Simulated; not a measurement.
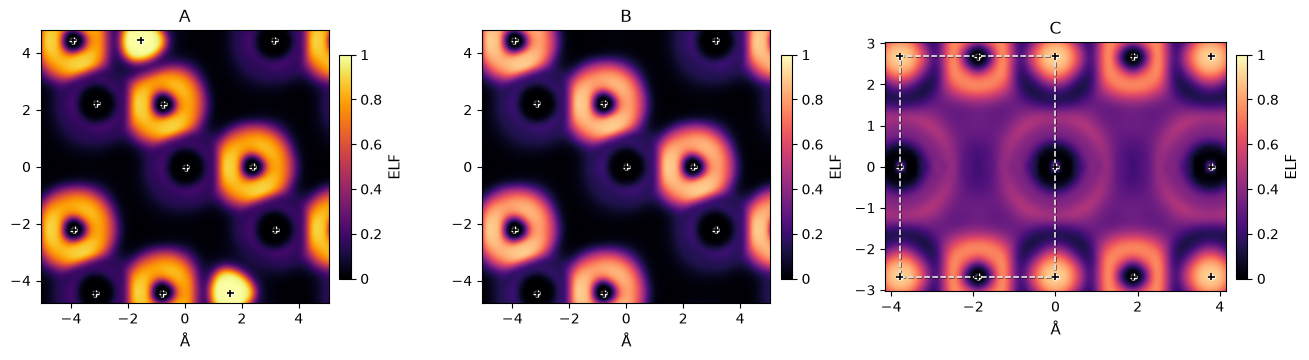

The electron localisation function of 3 systems, each on a plane through atoms (crosses mark nuclei in the plane).

The calculation used DFT PBE, scalar-relativistic, plane waves, PAW.

System 1: Zn₁₆HS₁₆ (cell with a defect), the (001) plane of the calculation cell. Spin-polarised.

```
Zn S H
1.0
    -5.44231   -5.44231    5.44231
     5.44231    5.44231    5.44231
    -5.44231    5.44231   -5.44231
Zn S H
16 16 1
Direct
  0.24994 0.50000 0.24994
  0.49752 0.50000 0.00000
  0.24994 0.74994 0.00000
  0.75006 0.50000 0.75006
  0.50000 0.75000 0.75000
  0.25000 0.00000 0.75000
  0.00000 0.50000 0.49752
  0.75000 0.75000 0.50000
  0.50248 0.00248 0.50248
  0.25000 0.25000 0.50000
  0.00000 0.74994 0.24994
  0.75000 0.00000 0.25000
  0.50000 0.25000 0.25000
  0.00000 0.99752 0.00000
  0.75006 0.25006 0.00000
  0.00000 0.25006 0.75006
  0.00000 0.24706 0.00000
  0.24936 0.24962 0.74962
  0.00000 0.50000 0.74706
  0.50027 0.25064 0.50027
  0.25038 0.50000 0.49973
  0.00000 0.75038 0.49973
  0.74962 0.24962 0.24936
  0.49973 0.50000 0.25038
  0.25294 0.75294 0.25294
  0.00000 0.99973 0.25038
  0.74706 0.50000 0.00000
  0.49973 0.75038 0.00000
  0.25038 0.99973 0.00000
  0.74962 0.74936 0.74962
  0.50027 0.00027 0.75064
  0.75064 0.00027 0.50027
  0.00000 0.50000 0.00000
```

System 2: Mn₃GeC, the (011) plane of the conventional cell. Space group Pm-3m; a cell that goes back to a database of computed crystals (as listed there, or changed since), not necessarily the ambient phase; spin-polarised.

```
CELL_PARAMETERS angstrom
3.79336 0.00000 0.00000
0.00000 3.79336 0.00000
0.00000 0.00000 3.79336
ATOMIC_POSITIONS crystal
Mn 0.50000 0.00000 0.50000
Mn 0.00000 0.50000 0.50000
Mn 0.50000 0.50000 0.00000
Ge 0.00000 0.00000 0.00000
C 0.50000 0.50000 0.50000
```

System 3: ZnS, the (100) plane of the calculation cell. Space group F-43m; a cell that goes back to a database of computed crystals (as listed there, or changed since), not necessarily the ambient phase.

Which map belongs to which system?

Panel A is system 1, Zn₁₆HS₁₆: the plane holds Zn, S and H. Zn–S (2.35 Å): the ELF peaks at about 0.90 in the valence shell of S, 0.9 Å from its nucleus, and is about 0.55 at the midpoint. Panel B is system 3, ZnS: the plane holds Zn and S. Zn–S (2.36 Å): the ELF peaks at about 0.90 in the valence shell of S, 0.9 Å from its nucleus, and is about 0.55 at the midpoint. Panel C is system 2, Mn₃GeC: the plane holds Mn, Ge and C. Mn–C (1.90 Å): the ELF peaks at about 0.75 in the valence shell of C, 0.6 Å from its nucleus, and is about 0.30 at the midpoint.

Wall time of the runs: PBE single point (2 runs, 5 to 32 atoms), 16 to 31 s each on 1 to 4 threads of Arm Neoverse V1; PBE relaxation (33 atoms), 78 s on 4 threads of Arm Neoverse V2. Launch command of the longest: `dft run input.yaml --threads 4 --pin off --max-ram 6144MiB --backend cpu --events-out ev --progress --plain --runs-dir out`. The times give a sense of scale, and aren't a controlled comparison. The hosts were shared, so the times are rough. The program was a development build.
